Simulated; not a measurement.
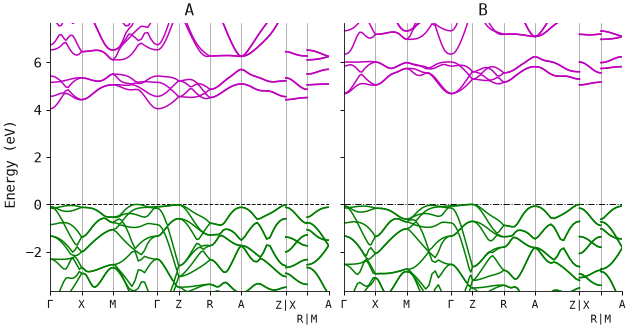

Band structures of two compounds with space group P4_2/nmc and 6 atoms in the cell that differ in one element, each in its own cell. Zero is the valence-band top, or the Fermi level for a metal. Method: DFT PBE, scalar-relativistic, plane waves, PAW, no spin polarisation.

Which panel is which compound? They are ZrO2 and HfO2.

Answer. A is ZrO2; B is HfO2. Gaps along the path: ZrO2 4.04 eV (indirect), at 11.5 Å³ per atom; HfO2 4.67 eV (indirect), at 11.4 Å³ per atom. Going from Zr to the heavier Hf widens the gap by 0.63 eV.

Spin-orbit coupling is left out, which matters for Hf.

Time and hardware: of two timed runs behind this (PBE single point), the shorter took 55 s of wall time and the longer 80 s, on one thread of Arm Neoverse V2 or Intel Xeon Platinum 8375C (Ice Lake). Shared hosts; development build.
